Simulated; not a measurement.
**Energy of InSe along a shift of atoms along one path**

System: InSe (8 atoms in the cell).
Method: DFT PBEsol, scalar-relativistic, plane waves, PAW, PAW set soft_1, no spin polarisation.

The 5 runs differ only in the geometry, by a shift of atoms along one path in a fixed cell. The shift s is measured from run 3: In3 moves along the Cartesian direction (0.00, 1.00, 0.00), and In1, In2, In4, Se5, Se6, Se7 and Se8 with it in fixed proportion. The structure derives from an entry of the Crystallography Open Database.

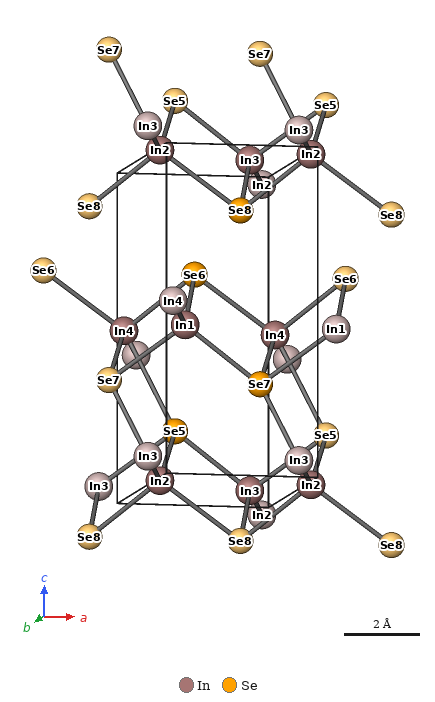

Figure 1. The structure of run 3 (ball-and-stick view of the cell of the calculation, seen at an oblique angle; neighbours outside the cell are drawn fainter; atoms are numbered from 1 in the order of the input).

### Input of run 3
```yaml
crystal:
  lattice:
    - [0.0, -4.1107370887, 0.0]
    - [-5.8757745962, 2.0553685443, 0.0050495376]
    - [3.2103428449, 0.0, -8.5407466019]
  atoms:
    - { symbol: In, position: [0.2048335003, 0.2502795269, 0.4742732676] }
    - { symbol: In, position: [0.0236049696, 0.2065974129, 0.996853037] }
    - { symbol: In, position: [0.7951664997, 0.7497204731, 0.0257267324] }
    - { symbol: In, position: [0.9763950304, 0.7934025871, 0.503146963] }
    - { symbol: Se, position: [0.2765326158, 0.6780221224, 0.1922648966] }
    - { symbol: Se, position: [0.4141026281, 0.7032483654, 0.6703115334] }
    - { symbol: Se, position: [0.7234673842, 0.3219778776, 0.3077351034] }
    - { symbol: Se, position: [0.5858973719, 0.2967516346, 0.8296884666] }
basis:
  ecutwfc: 420
kpoints:
  mp_grid: { grid: [8, 8, 4] }
hamiltonian:
  xc: pbesol
  pseudopotentials: { kind: paw, paw: { folder: soft_1 } }
scf:
  occupations: { method: gaussian, width: 0.05 }
output:
  forces: true
  stress: true
  eigenvalues: true
```

Command:
```bash
dft run input.yaml --threads 4 --pin off --max-ram 8192MiB --backend cpu --events-out ev --progress --plain --runs-dir out
```

Lattice vectors (Å) and fractional positions of run 3:
```
   0.000000   -4.110737    0.000000
  -5.875775    2.055369    0.005050
   3.210343    0.000000   -8.540747
In  0.204834  0.250280  0.474273
In  0.023605  0.206597  0.996853
In  0.795166  0.749720  0.025727
In  0.976395  0.793403  0.503147
Se  0.276533  0.678022  0.192265
Se  0.414103  0.703248  0.670312
Se  0.723467  0.321978  0.307735
Se  0.585897  0.296752  0.829688
```

Run 4 differs from it as follows:
```diff
-    - { symbol: In, position: [0.2048335003, 0.2502795269, 0.4742732676] }
-    - { symbol: In, position: [0.0236049696, 0.2065974129, 0.996853037] }
-    - { symbol: In, position: [0.7951664997, 0.7497204731, 0.0257267324] }
-    - { symbol: In, position: [0.9763950304, 0.7934025871, 0.503146963] }
-    - { symbol: Se, position: [0.2765326158, 0.6780221224, 0.1922648966] }
-    - { symbol: Se, position: [0.4141026281, 0.7032483654, 0.6703115334] }
-    - { symbol: Se, position: [0.7234673842, 0.3219778776, 0.3077351034] }
-    - { symbol: Se, position: [0.5858973719, 0.2967516346, 0.8296884666] }
+    - { symbol: In, position: [0.2313980793, 0.2502795269, 0.4742732676] }
+    - { symbol: In, position: [-0.0029596094, 0.2065974129, 0.996853037] }
+    - { symbol: In, position: [0.7686019207, 0.7497204731, 0.0257267324] }
+    - { symbol: In, position: [1.0029596094, 0.7934025871, 0.503146963] }
+    - { symbol: Se, position: [0.2557064673, 0.6780221224, 0.1922648966] }
+    - { symbol: Se, position: [0.4349287766, 0.7032483654, 0.6703115334] }
+    - { symbol: Se, position: [0.7442935327, 0.3219778776, 0.3077351034] }
+    - { symbol: Se, position: [0.5650712234, 0.2967516346, 0.8296884666] }
```

### Results, with one run withheld

| run | shift s of In3 (Å) | free energy per atom, from the lowest run given (meV) | pressure (GPa) | gap on the mesh (eV) | force along the path (eV/Å) |
| --- | --- | --- | --- | --- | --- |
| 1 | −0.3276 | 0.00 | 0.36 | 0.76 | 0.000 |
| 2 | −0.2184 | 3.57 | 0.47 | 0.75 | −0.524 |
| 3 | 0.0000 | 32.62 | 1.35 | 0.65 | −1.613 |
| 4 | 0.1092 | ? | ? | ? | ? |
| 5 | 0.2184 | 91.38 | 2.98 | 0.48 | −2.659 |

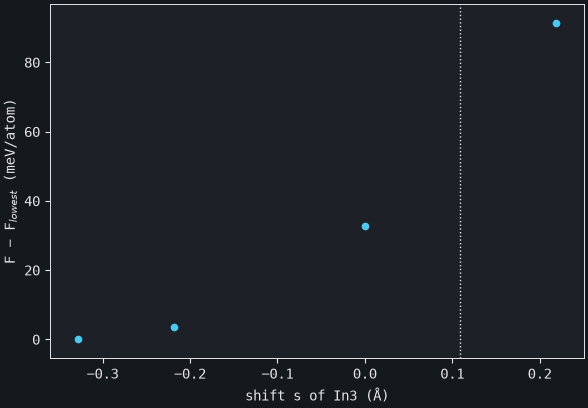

Figure 2. Free energy per atom of the runs given; the dotted line marks run 4.

What should run 4 give?

A quadratic polynomial in the coordinate, fitted to the 4 runs given, misses them by at most 0.06 meV per atom. With x = s + 0.0819, it reads F = 18.264 + 150.36 x + 309.94 x² (meV per atom). At run 4 it gives 58.32 meV per atom, and the run itself gives 58.40. The slope of the fit gives a force −dF/ds of −2.151 eV/Å along the path (summed over the atoms that move), and the printed forces give −2.160 eV/Å. The fit has its minimum at s = −0.3245 Å. The gap on the mesh goes, without turning, from 0.76 eV in run 1 to 0.48 eV in run 5; run 4 has 0.58 eV. These are gaps of this functional on this mesh, which can miss the band edges; they aren't the measured gap.

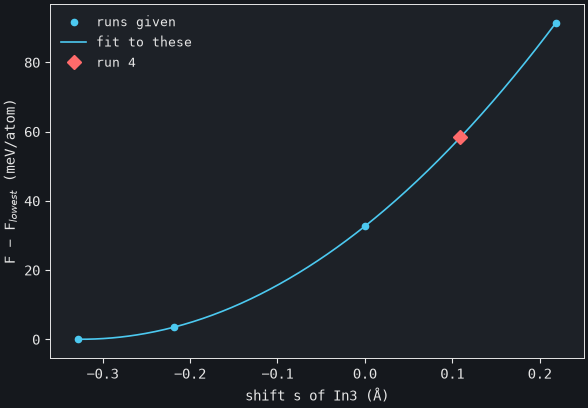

Figure 3. The fit and the withheld run.

### Output, shortened to warnings, some set-up lines, iterations and results (run 4)
```
Warning: [file] the record states the generating functional pbe (its physics header spells it `PBE`), which answers neither for hamiltonian.xc's functional nor for the pbesol family's — results may be inconsistent (PPs are generated against a specific XC)
Warning: [file] the record states the generating functional pbe (its physics header spells it `PBE`), which answers neither for hamiltonian.xc's functional nor for the pbesol family's — results may be inconsistent (PPs are generated against a specific XC)
Basis set: ecut = 420 eV, 4031 PW (Γ), exchange–correlation on 60×90×128 points (8 copies of the dense FFT grid, shifted against one another)
Symmetry: 2 space group operations
k-points: 132 of 256
Initial density: superposition of atomic densities (chi_scale 0.1, normalization cell, long waves kept (reshape's long-wave potential 0.04 eV rms))
[...]
SCF iter   1: F=—  HF=-43803.766792 eV  |F-HF|=—  |Δ(HF+E_count)|=         —  Δρ=4.05e-2  dr2=5.51e0  ethr=3.10e-3  ⟨swp⟩=6.1  Hψ=35436  notcnv=0  defer=12
SCF iter   2: F=—  HF=-43802.340858 eV  |F-HF|=—  |Δ(HF+E_count)|=    1.43e0  Δρ=1.86e-2  dr2=1.10e0  ethr=3.10e-3  ⟨swp⟩=3.9  Hψ=16923  notcnv=0  defer=701
SCF iter   3: F=—  HF=-43801.949160 eV  |F-HF|=—  |Δ(HF+E_count)|=   3.92e-1  Δρ=3.33e-3  dr2=2.38e-2  ethr=9.45e-4  ⟨swp⟩=4.0  Hψ=17750  notcnv=0  defer=701
SCF iter   4: F=—  HF=-43801.943979 eV  |F-HF|=—  |Δ(HF+E_count)|=   5.18e-3  Δρ=1.12e-3  dr2=4.04e-3  ethr=2.06e-5  ⟨swp⟩=2.0  Hψ=18151  notcnv=0  defer=358
SCF iter   5: F=—  HF=-43801.944091 eV  |F-HF|=—  |Δ(HF+E_count)|=   1.11e-4  Δρ=3.84e-4  dr2=4.12e-4  ethr=3.49e-6  ⟨swp⟩=2.0  Hψ=16142  notcnv=0  defer=358
SCF iter   6: F=—  HF=-43801.944144 eV  |F-HF|=—  |Δ(HF+E_count)|=   5.35e-5  Δρ=1.00e-4  dr2=2.85e-5  ethr=3.55e-7  ⟨swp⟩=2.0  Hψ=16142  notcnv=0  defer=358
SCF iter   7: F=—  HF=-43801.944163 eV  |F-HF|=—  |Δ(HF+E_count)|=   1.89e-5  Δρ=2.68e-5  dr2=1.80e-6  ethr=2.46e-8  ⟨swp⟩=2.0  Hψ=16261  notcnv=0  defer=358
SCF iter   8: F=—  HF=-43801.944165 eV  |F-HF|=—  |Δ(HF+E_count)|=   1.21e-6  Δρ=6.67e-6  dr2=1.44e-7  ethr=1.55e-9  ⟨swp⟩=2.0  Hψ=13502  notcnv=0  defer=358
SCF iter   9: F=-43801.944165 eV  HF=-43801.944165 eV  |F-HF|=1.33e-9  |Δ(HF+E_count)|=   5.96e-8  Δρ=1.73e-6  dr2=7.97e-9  ethr=8.62e-11  ⟨swp⟩=10.0  Hψ=38561  notcnv=0
SCF 1 converged in 9 iterations: F = -43801.944165 eV  dr2 = 7.97e-9
SCF converged after 9 iterations
Free energy (F): -43801.944165 eV
Harris-Foulkes:  -43801.944165 eV  (|F-HF|=1.33e-9)
Internal energy: -43801.944165 eV  (E = F + TS)
E sigma→0 (E₀):  -43801.944165 eV
Fermi energy:    8.835333 eV
--- Per-component energies (eV) ---
  E_band       = -1675.528988
  E_kinetic    = 1319.797210
  E_local      = -15421.772011  (includes V_loc(G=0)·N_el)
  E_nonlocal   = -96.023272
  E_hartree    = 7554.126572
  E_xc         = -906.721807
  E_vxc        = -721.930148  (∫ρ·V_xc dr)
  E_paw        = -24895.907908  (= ΣΔE_a)
  E_vpaw       = -1863.853695  (= ΣTr[D̂ρ^β])
  E_aug_tail   = -0.000958  (compensation charges beyond the density's cutoff)
  E_ewald      = -11360.419412
  E_core_change = 4.977421  (= ΣΔE_core)
  E_smearing   = -0.000000  (= −TS)
  E_closure    = -0.000000  (closes the sum)
  Σ components = -43801.944165   (vs F -43801.944165, Δ=0.00e0)
--- Forces (eV/Å), atoms counted from 1 ---
  atom   1  In     0.30415097     0.38187588    -0.15012571
  atom   2  In     0.01761943    -0.32248064     0.33026927
  atom   3  In    -0.30415097    -0.38187588     0.15012571
  atom   4  In    -0.01761943     0.32248064    -0.33026927
  atom   5  Se    -0.46116201    -0.46666313     0.44401624
  atom   6  Se    -0.05000195     0.01253314     0.04565832
  atom   7  Se     0.46116201     0.46666313    -0.44401624
  atom   8  Se     0.05000195    -0.01253314    -0.04565832
  max |Σ_I F_I| component: 1.39e-17 eV/Å
--- Stress (GPa, compression-positive) ---
        2.116329       0.815251      -0.402285
        0.815251       1.410749      -1.246167
       -0.402285      -1.246167       2.744438
  P = ⅓ Tr σ = 2.0905 GPa (20.905 kbar)
```

The program warns: the PAW datasets were made with another functional.

Run times: 5 timed runs behind this (PBEsol single point; inputs of 8 atoms) needed 15 to 26 s of wall time each (median 25 s), on 4 threads of Arm Neoverse V2. The hosts were shared, and the program was a development build.
